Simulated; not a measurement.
**AlAs: geometry relaxation (part 1 of 4)**

The run: geometry relaxation of AlAs (10 atoms in the cell). Method and program: DFT PBE, scalar-relativistic, plane waves, PAW, spin-polarised.

The structure derives from a Materials Project entry. It belongs to a series of runs on one base structure; here: cluster of 10 atoms cut as a sphere about point 0.22 0.01 0.23, atoms shaken. Figures and captions count atoms from 1; the log counts them from 0 in places.

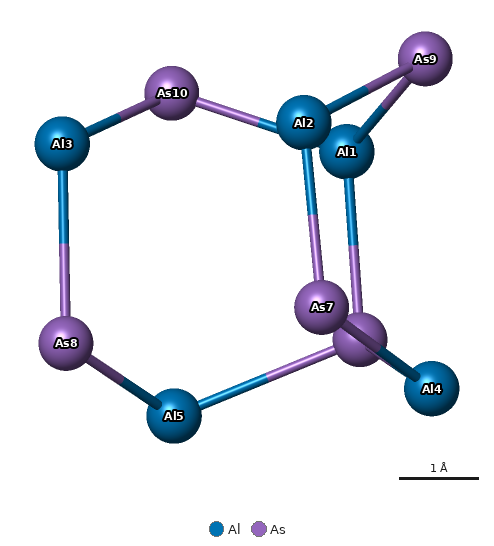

Figure 1. The structure as given in the input (ball-and-stick view of the molecule without its box, seen at a tilt; atoms are numbered from 1 in the order of the input). An atom can appear more than once, as a periodic image.

Input:
```yaml
crystal:
  lattice:
    - [12.5, 0.0, 0.0]
    - [0.0, 13.5, 0.0]
    - [0.0, 0.0, 13.3]
  atoms:
    - { symbol: Al, position: [0.3362377924, 0.4164182653, 0.4088179485], spin: 0.4 }
    - { symbol: Al, position: [0.6553126475, 0.4190036212, 0.4121913055], spin: 0.4 }
    - { symbol: Al, position: [0.5016847854, 0.6679040215, 0.4034097607], spin: 0.4 }
    - { symbol: Al, position: [0.5008181982, 0.3259056492, 0.6594043185], spin: 0.4 }
    - { symbol: Al, position: [0.3477671218, 0.5902649903, 0.655609995], spin: 0.4 }
    - { symbol: As, position: [0.3344836423, 0.4116300511, 0.5906526989], spin: 0.4 }
    - { symbol: As, position: [0.6624965898, 0.4086472105, 0.5921954041], spin: 0.4 }
    - { symbol: As, position: [0.4997050496, 0.6726588599, 0.5957800731], spin: 0.4 }
    - { symbol: As, position: [0.4966538294, 0.3192977574, 0.3404700588], spin: 0.4 }
    - { symbol: As, position: [0.3399230876, 0.5803958182, 0.3433201251], spin: 0.4 }
basis:
  ecutwfc: 420
kpoints:
  mp_grid: { grid: [1, 1, 1] }
hamiltonian:
  xc: pbe
scf:
  occupations: { method: gaussian, width: 0.05 }
output:
  forces: true
  eigenvalues: true
  populations: true
  write_density: true
  write_potential: true
  elf: true
  volumetric_format: npy
magnetization:
  spin_polarized: true
relax:
  adjacent_minimum: "off"
  f_tol: 0.03
  max_steps: 40
```

Hardware: 4 threads of Arm Neoverse V1, 24 GiB of memory available, shared host.

Launched with:
```bash
dft run input.yaml --threads 4 --pin off --max-ram 11264MiB --backend cpu --events-out ev --progress --plain --runs-dir out
```

Log:
```
Engine: dft, aarch64-unknown-linux-gnu
Pseudopotentials: kind: paw
Pseudopotential: Al, paw, valence charge 3, recommended cutoff 420 eV (normal), Al.paw
Pseudopotential: As, paw, valence charge 15, recommended cutoff 420 eV (normal), As.paw
Functional definition: PBE
  parameter kappa = 0.804
  parameter beta = 0.06672455060314922
  exchange = pbe_x(kappa = kappa, mu = beta*pi^2/3)
  correlation = pbe_c(beta = beta)
Crystal: 10 atoms, lattice volume = 2244.375 Å³
Basis set: ecut = 420 eV, 43909 PW (Γ), exchange–correlation on 180×192×180 points (8 copies of the dense FFT grid, shifted against one another)
Bands: 57, of which v1, the nominal top of the filled ones, is band 45 counted from 1 (44 counted from 0)
Symmetry: 1 space group operations
Space group: P1 (ITA 1), of the structure as read, at distance tolerance 1.3e-4 Å
Magnetic group: BNS 1.1 (UNI 1), of the structure as read, at distance tolerance 1.3e-4 Å
k-points: 1
Non-local potential: Al, projectors of the file, l = 0: 2, l = 1: 2, l = 2: 1
Non-local potential: As, projectors of the file, l = 0: 2, l = 1: 2, l = 2: 3, l = 3: 1
PAW form: soft (Blöchl's): semilocal exchange-correlation on the pseudo side does not see the compensation charge
PAW one-centre angular grid: Al, 110 points (default); XC on 64 Gauss nodes
PAW one-centre angular grid: As, 590 points (default); XC on 64 Gauss nodes
Initial density: superposition of atomic densities (neutral atoms: chi_scale 0, normalization atom)
Starting moments: Σ|m| = 4 μB on 10 of 10 sites
Initial wavefunctions: pseudopotential atomic-orbital guess
Functional: x = pbe(κ = 0.804, μ = 0.2195149727645171), c = pbe(β = 0.06672455060314922)
SCF iter   1: F=—  HF=-26961.228344 eV  |F-HF|=—  |Δ(HF+E_count)|=         —  Δρ=1.03e-2 (↑9.72e-3 ↓1.03e-2)  dr2=1.69e1  dr2_m=1.02e0  M=1.979 μB ∫|m|=2.001 μB  β_m=0.30  ethr=3.10e-3  ⟨swp⟩=7.0  Hψ=464  notcnv=0
preconditioner: auto → Resta (q_TF=auto, 1.596 Å⁻¹)  ε∞=1.9  [insulator: Δε(μ)=0.164 eV  Ē_g=4.617 eV  σ=0.050 eV  W_gap=0.98  n_scr=162 (ndim 8)  ℏωp=4.3 eV  f_vac=0.750  D(μ)=1.54/eV (n_scr^D=0)  ε∞_Penn≈1.9  vacuum switching on, ρ_ref=1.5e-3 e/Å³]
spin=Collinear: Resta preconditioning applied to the charge; magnetization (m = ρ↑ − ρ↓) channel mixes plain (no charge-response kernel on spin).
SCF iter   2: F=—  HF=-26958.172966 eV  |F-HF|=—  |Δ(HF+E_count)|=    3.06e0  Δρ=6.15e-3 (↑6.06e-3 ↓6.15e-3)  dr2=2.12e0  dr2_m=5.20e-1  M=1.995 μB ∫|m|=2.010 μB  β_m=0.30  ethr=3.10e-3  ⟨swp⟩=3.5  Hψ=194  notcnv=0  defer=11
SCF iter   3: F=—  HF=-26958.119796 eV  |F-HF|=—  |Δ(HF+E_count)|=   5.32e-2  Δρ=5.22e-3 (↑4.24e-3 ↓5.22e-3)  dr2=2.80e0  dr2_m=2.95e-1  M=1.843 μB ∫|m|=1.880 μB  β_m=0.30  ethr=2.36e-3  ⟨swp⟩=3.0  Hψ=143  notcnv=0  defer=11
SCF iter   4: F=—  HF=-26958.041174 eV  |F-HF|=—  |Δ(HF+E_count)|=   7.86e-2  Δρ=3.67e-3 (↑3.18e-3 ↓3.67e-3)  dr2=1.72e0  dr2_m=1.41e-1  M=2.000 μB ∫|m|=2.021 μB  β_m=0.30  ethr=2.36e-3  ⟨swp⟩=2.0  Hψ=124  notcnv=0  defer=11
SCF iter   5: F=—  HF=-26957.973969 eV  |F-HF|=—  |Δ(HF+E_count)|=   6.72e-2  Δρ=2.56e-3 (↑1.99e-3 ↓2.56e-3)  dr2=5.78e-1  dr2_m=7.69e-2  M=2.000 μB ∫|m|=2.033 μB  β_m=0.30  ethr=1.91e-3  ⟨swp⟩=1.0  Hψ=132  notcnv=0  defer=11
SCF iter   6: F=—  HF=-26957.950591 eV  |F-HF|=—  |Δ(HF+E_count)|=   2.34e-2  Δρ=1.55e-3 (↑1.38e-3 ↓1.55e-3)  dr2=3.56e-2  dr2_m=3.99e-2  M=2.000 μB ∫|m|=2.054 μB  β_m=0.30  ethr=6.42e-4  ⟨swp⟩=2.0  Hψ=122  notcnv=0  defer=11
SCF iter   7: F=—  HF=-26957.967719 eV  |F-HF|=—  |Δ(HF+E_count)|=   1.71e-2  Δρ=1.15e-3 (↑1.01e-3 ↓1.15e-3)  dr2=2.83e-2  dr2_m=2.24e-2  M=2.000 μB ∫|m|=2.082 μB  β_m=0.30  ethr=3.96e-5  ⟨swp⟩=2.0  Hψ=133  notcnv=0  defer=11
SCF iter   8: F=—  HF=-26957.980747 eV  |F-HF|=—  |Δ(HF+E_count)|=   1.30e-2  Δρ=9.03e-4 (↑7.84e-4 ↓9.03e-4)  dr2=3.75e-2  dr2_m=1.31e-2  M=2.000 μB ∫|m|=2.119 μB  β_m=0.30  ethr=3.14e-5  ⟨swp⟩=2.0  Hψ=116  notcnv=0  defer=11
Mixer restart at iter 8: flushing history
spin-set hold released at iteration 8 (site moments contracting): the magnetisation degrees of freedom join the quasi-Newton model from the next iteration; the mixer history was flushed
SCF iter   9: F=—  HF=-26957.997381 eV  |F-HF|=—  |Δ(HF+E_count)|=   1.66e-2  Δρ=1.04e-3 (↑6.09e-4 ↓1.04e-3)  dr2=1.64e-1  dr2_m=9.42e-3  M=2.000 μB ∫|m|=2.140 μB  β_m=0.16  ethr=3.14e-5  ⟨swp⟩=2.0  Hψ=125  notcnv=0  defer=11  recentre
SCF iter  10: F=—  HF=-26957.987333 eV  |F-HF|=—  |Δ(HF+E_count)|=   1.00e-2  Δρ=7.30e-4 (↑6.41e-4 ↓7.30e-4)  dr2=2.56e-2  dr2_m=8.68e-3  M=2.000 μB ∫|m|=2.143 μB  β_m=0.05  ethr=3.14e-5  ⟨swp⟩=2.0  Hψ=129  notcnv=0  defer=11
SCF iter  11: F=—  HF=-26957.990245 eV  |F-HF|=—  |Δ(HF+E_count)|=   2.91e-3  Δρ=6.22e-4 (↑5.39e-4 ↓6.22e-4)  dr2=5.12e-3  dr2_m=6.62e-3  M=2.000 μB ∫|m|=2.159 μB  β_m=0.05  ethr=2.85e-5  ⟨swp⟩=1.0  Hψ=103  notcnv=0  defer=11
SCF iter  12: F=—  HF=-26957.996642 eV  |F-HF|=—  |Δ(HF+E_count)|=   6.40e-3  Δρ=4.37e-4 (↑3.90e-4 ↓4.37e-4)  dr2=8.29e-4  dr2_m=3.43e-3  M=2.000 μB ∫|m|=2.189 μB  β_m=0.17  ethr=5.69e-6  ⟨swp⟩=2.0  Hψ=137  notcnv=0  defer=11
SCF iter  13: F=—  HF=-26958.006761 eV  |F-HF|=—  |Δ(HF+E_count)|=   1.01e-2  Δρ=2.16e-4 (↑1.78e-4 ↓2.16e-4)  dr2=5.05e-4  dr2_m=7.48e-4  M=2.000 μB ∫|m|=2.280 μB  β_m=0.29  ethr=9.21e-7  ⟨swp⟩=4.0  Hψ=251  notcnv=0  defer=8
SCF iter  14: F=—  HF=-26958.009070 eV  |F-HF|=—  |Δ(HF+E_count)|=   2.31e-3  Δρ=1.82e-4 (↑1.27e-4 ↓1.82e-4)  dr2=5.68e-4  dr2_m=4.69e-4  M=2.000 μB ∫|m|=2.337 μB  β_m=0.37  ethr=5.61e-7  ⟨swp⟩=2.0  Hψ=151  notcnv=0  defer=8
SCF iter  15: F=—  HF=-26958.011805 eV  |F-HF|=—  |Δ(HF+E_count)|=   2.73e-3  Δρ=1.26e-4 (↑9.59e-5 ↓1.26e-4)  dr2=3.33e-4  dr2_m=2.38e-4  M=2.000 μB ∫|m|=2.435 μB  β_m=0.46  ethr=5.61e-7  ⟨swp⟩=3.0  Hψ=160  notcnv=0  defer=8
SCF iter  16: F=—  HF=-26958.013130 eV  |F-HF|=—  |Δ(HF+E_count)|=   1.33e-3  Δρ=1.23e-4 (↑9.22e-5 ↓1.23e-4)  dr2=5.98e-4  dr2_m=2.16e-4  M=2.000 μB ∫|m|=2.506 μB  β_m=0.67  ethr=3.70e-7  ⟨swp⟩=3.0  Hψ=154  notcnv=0  defer=8
SCF iter  17: F=—  HF=-26958.013920 eV  |F-HF|=—  |Δ(HF+E_count)|=   7.90e-4  Δρ=1.41e-4 (↑6.89e-5 ↓1.41e-4)  dr2=1.01e-3  dr2_m=2.02e-4  M=2.000 μB ∫|m|=2.538 μB  β_m=0.42  ethr=3.70e-7  ⟨swp⟩=2.0  Hψ=151  notcnv=0  defer=8
SCF iter  18: F=—  HF=-26958.014862 eV  |F-HF|=—  |Δ(HF+E_count)|=   9.42e-4  Δρ=1.06e-4 (↑5.72e-5 ↓1.06e-4)  dr2=6.33e-4  dr2_m=1.22e-4  M=2.000 μB ∫|m|=2.579 μB  β_m=0.48  ethr=3.70e-7  ⟨swp⟩=3.0  Hψ=157  notcnv=0  defer=8
SCF iter  19: F=—  HF=-26958.015950 eV  |F-HF|=—  |Δ(HF+E_count)|=   1.09e-3  Δρ=1.26e-4 (↑4.72e-5 ↓1.26e-4)  dr2=1.31e-3  dr2_m=1.25e-4  M=2.000 μB ∫|m|=2.664 μB  β_m=0.49  ethr=3.70e-7  ⟨swp⟩=3.0  Hψ=192  notcnv=0  defer=8
SCF iter  20: F=—  HF=-26958.017132 eV  |F-HF|=—  |Δ(HF+E_count)|=   1.18e-3  Δρ=2.21e-4 (↑9.43e-5 ↓2.21e-4)  dr2=1.16e-2  dr2_m=1.85e-4  M=2.000 μB ∫|m|=2.720 μB  β_m=0.28  ethr=3.70e-7  ⟨swp⟩=3.5  Hψ=231  notcnv=0  defer=8  recentre
SCF iter  21: F=—  HF=-26958.016362 eV  |F-HF|=—  |Δ(HF+E_count)|=   7.70e-4  Δρ=9.23e-5 (↑3.86e-5 ↓9.23e-5)  dr2=6.06e-4  dr2_m=7.47e-5  M=2.000 μB ∫|m|=2.716 μB  β_m=0.39  ethr=3.70e-7  ⟨swp⟩=2.5  Hψ=148  notcnv=0  defer=8
SCF iter  22: F=—  HF=-26958.016516 eV  |F-HF|=—  |Δ(HF+E_count)|=   1.53e-4  Δρ=4.98e-5 (↑3.56e-5 ↓4.98e-5)  dr2=1.24e-4  dr2_m=3.36e-5  M=2.000 μB ∫|m|=2.712 μB  β_m=0.45  ethr=3.70e-7  ⟨swp⟩=2.0  Hψ=146  notcnv=0  defer=8
SCF iter  23: F=—  HF=-26958.016694 eV  |F-HF|=—  |Δ(HF+E_count)|=   1.79e-4  Δρ=4.15e-5 (↑3.26e-5 ↓4.15e-5)  dr2=5.61e-5  dr2_m=2.58e-5  M=2.000 μB ∫|m|=2.721 μB  β_m=0.61  ethr=1.37e-7  ⟨swp⟩=2.0  Hψ=147  notcnv=0  defer=8
SCF iter  24: F=—  HF=-26958.016848 eV  |F-HF|=—  |Δ(HF+E_count)|=   1.54e-4  Δρ=3.15e-5 (↑3.07e-5 ↓3.15e-5)  dr2=4.35e-5  dr2_m=1.76e-5  M=2.000 μB ∫|m|=2.725 μB  β_m=0.56  ethr=6.23e-8  ⟨swp⟩=3.0  Hψ=166  notcnv=0  defer=8
SCF iter  25: F=—  HF=-26958.017018 eV  |F-HF|=—  |Δ(HF+E_count)|=   1.69e-4  Δρ=3.89e-5 (↑1.94e-5 ↓3.89e-5)  dr2=1.17e-4  dr2_m=1.52e-5  M=2.000 μB ∫|m|=2.749 μB  β_m=0.58  ethr=4.84e-8  ⟨swp⟩=3.0  Hψ=195  notcnv=0  defer=8
SCF iter  26: F=—  HF=-26958.017165 eV  |F-HF|=—  |Δ(HF+E_count)|=   1.47e-4  Δρ=3.66e-5 (↑2.43e-5 ↓3.66e-5)  dr2=1.34e-4  dr2_m=1.52e-5  M=2.000 μB ∫|m|=2.759 μB  β_m=0.47  ethr=4.84e-8  ⟨swp⟩=3.0  Hψ=173  notcnv=0  defer=8
SCF iter  27: F=—  HF=-26958.017271 eV  |F-HF|=—  |Δ(HF+E_count)|=   1.06e-4  Δρ=2.47e-5 (↑2.41e-5 ↓2.47e-5)  dr2=1.39e-5  dr2_m=1.14e-5  M=2.000 μB ∫|m|=2.783 μB  β_m=0.67  ethr=4.84e-8  ⟨swp⟩=3.0  Hψ=190  notcnv=0  defer=8
SCF iter  28: F=—  HF=-26958.017346 eV  |F-HF|=—  |Δ(HF+E_count)|=   7.53e-5  Δρ=2.95e-5 (↑1.71e-5 ↓2.95e-5)  dr2=6.74e-5  dr2_m=9.03e-6  M=2.000 μB ∫|m|=2.780 μB  β_m=0.60  ethr=1.54e-8  ⟨swp⟩=24.5  Hψ=1205  notcnv=0  recentre
SCF iter  29: F=—  HF=-26958.017400 eV  |F-HF|=—  |Δ(HF+E_count)|=   5.38e-5  Δρ=2.91e-5 (↑1.67e-5 ↓2.91e-5)  dr2=5.88e-5  dr2_m=8.85e-6  M=2.000 μB ∫|m|=2.792 μB  β_m=0.07  ethr=1.54e-8  ⟨swp⟩=3.0  Hψ=177  notcnv=0
SCF iter  30: F=—  HF=-26958.017449 eV  |F-HF|=—  |Δ(HF+E_count)|=   4.89e-5  Δρ=1.99e-5 (↑1.51e-5 ↓1.99e-5)  dr2=5.96e-6  dr2_m=6.00e-6  M=2.000 μB ∫|m|=2.797 μB  β_m=0.39  ethr=1.54e-8  ⟨swp⟩=14.5  Hψ=943  notcnv=0
SCF iter  31: F=—  HF=-26958.017485 eV  |F-HF|=—  |Δ(HF+E_count)|=   3.60e-5  Δρ=2.18e-5 (↑1.53e-5 ↓2.18e-5)  dr2=2.47e-5  dr2_m=6.11e-6  M=2.000 μB ∫|m|=2.802 μB  β_m=0.27  ethr=6.62e-9  ⟨swp⟩=14.5  Hψ=1031  notcnv=0  recentre
SCF iter  32: F=—  HF=-26958.017541 eV  |F-HF|=—  |Δ(HF+E_count)|=   5.59e-5  Δρ=1.65e-5 (↑1.31e-5 ↓1.65e-5)  dr2=3.43e-6  dr2_m=4.26e-6  M=2.000 μB ∫|m|=2.812 μB  β_m=0.77  ethr=6.62e-9  ⟨swp⟩=12.5  Hψ=864  notcnv=0
SCF iter  33: F=—  HF=-26958.017608 eV  |F-HF|=—  |Δ(HF+E_count)|=   6.72e-5  Δρ=1.93e-5 (↑9.33e-6 ↓1.93e-5)  dr2=3.35e-5  dr2_m=3.25e-6  M=2.000 μB ∫|m|=2.829 μB  β_m=0.79  ethr=3.81e-9  ⟨swp⟩=17.0  Hψ=1123  notcnv=0  recentre
SCF iter  34: F=—  HF=-26958.017631 eV  |F-HF|=—  |Δ(HF+E_count)|=   2.34e-5  Δρ=1.76e-5 (↑7.79e-6 ↓1.76e-5)  dr2=4.50e-5  dr2_m=1.76e-6  M=2.000 μB ∫|m|=2.825 μB  β_m=0.58  ethr=3.81e-9  ⟨swp⟩=3.0  Hψ=207  notcnv=0
SCF iter  35: F=—  HF=-26958.017646 eV  |F-HF|=—  |Δ(HF+E_count)|=   1.51e-5  Δρ=1.67e-5 (↑9.75e-6 ↓1.67e-5)  dr2=7.76e-5  dr2_m=1.46e-6  M=2.000 μB ∫|m|=2.850 μB  β_m=0.39  ethr=3.81e-9  ⟨swp⟩=4.0  Hψ=261  notcnv=0
SCF iter  36: F=—  HF=-26958.017643 eV  |F-HF|=—  |Δ(HF+E_count)|=   3.21e-6  Δρ=4.44e-6 (↑3.32e-6 ↓4.44e-6)  dr2=8.28e-7  dr2_m=2.72e-7  M=2.000 μB ∫|m|=2.843 μB  β_m=0.43  ethr=3.81e-9  ⟨swp⟩=13.5  Hψ=841  notcnv=0
SCF iter  37: F=—  HF=-26958.017645 eV  |F-HF|=—  |Δ(HF+E_count)|=   1.32e-6  Δρ=3.88e-6 (↑2.72e-6 ↓3.88e-6)  dr2=1.10e-6  dr2_m=1.81e-7  M=2.000 μB ∫|m|=2.845 μB  β_m=0.40  ethr=9.20e-10  ⟨swp⟩=13.0  Hψ=820  notcnv=0
SCF iter  38: F=—  HF=-26958.017645 eV  |F-HF|=—  |Δ(HF+E_count)|=   1.49e-7  Δρ=3.07e-6 (↑2.18e-6 ↓3.07e-6)  dr2=2.49e-7  dr2_m=1.24e-7  M=2.000 μB ∫|m|=2.842 μB  β_m=0.64  ethr=9.20e-10  ⟨swp⟩=12.5  Hψ=803  notcnv=0
SCF iter  39: F=-26958.017645 eV  HF=-26958.017645 eV  |F-HF|=7.07e-7  |Δ(HF+E_count)|=   7.82e-7  Δρ=2.78e-6 (↑1.45e-6 ↓2.78e-6)  dr2=1.03e-6  dr2_m=6.28e-8  M=2.000 μB ∫|m|=2.842 μB  ethr=2.76e-10  ⟨swp⟩=10.5  Hψ=657  notcnv=0
SCF 1 converged in 39 iterations: F = -26958.017645 eV  dr2 = 1.03e-6
  greatest PAW one-centre occupation: 0.999 electrons in one spin orbital (limit 2), on the As atom at site 8 (counted from 0), in its partial waves of l = 2
relax step   1: F+E_penalty+E_count = -26958.01764476 eV  Δ(F+E_penalty+E_count) = +0.000e0 eV  max|allowed force component| = 1.946e0 eV/Å  Δτ_max = 0.0000 Å  (39 SCF iters, dr2 threshold 2.25e-5 eV, accepted)
Initial density: handed on by an earlier stage of this run
Starting moments: Σ|m| = 4 μB on 10 of 10 sites; this step starts from the density that it was given
Initial wavefunctions: those handed on with the density
iter 1 solved again at ethr=2.87e-4 eV; its pass at ethr=3.10e-3 eV (dr2=2.58e-1 eV) is discarded
```

Run time: the PBE relaxation behind this (10 atoms in its input) took 5.6 min (wall time) on 4 threads of Arm Neoverse V1. The machine was shared, so the time is rough. The program was a development build.
